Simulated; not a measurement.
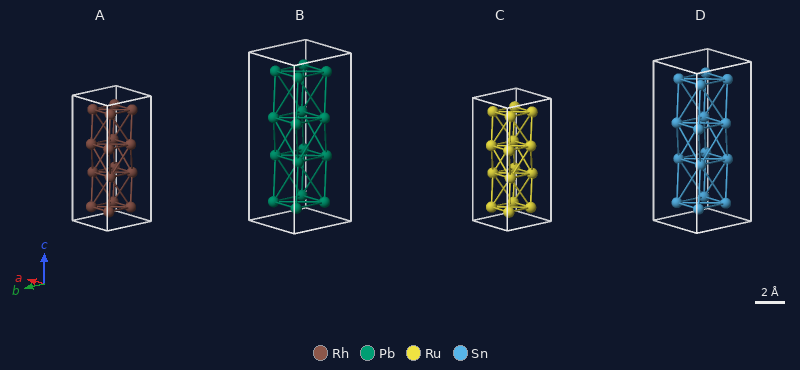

One structure type (space group P6_3/mmc for the parent) with different elements on its sites, each relaxed in cell and atoms to zero pressure (within 0.1 GPa). A ball-and-stick model of the cell of the calculation, repeated to show the pattern, seen from a free direction.

Method: DFT PBE, scalar-relativistic, plane waves, PAW. Set-up: plane-wave cutoff 420 eV; occupations gaussian; smearing width 0.1 eV; no spin polarisation. The k-mesh is chosen for each cell (18×18×10, 12×12×8).

Give the formulas, and rank the crystals by volume per atom, smallest first.

C = Ru (13.8 Å³), A = Rh (14.1 Å³), D = Sn (27.7 Å³), B = Pb (31.9 Å³).

Timing: 4 of the runs behind this (PBE cell relaxation) took 11 to 29 s of wall time each, on one thread of Intel Xeon 6975P-C (Granite Rapids) or Intel Xeon Platinum 8488C (Sapphire Rapids). Shared hosts; development build.
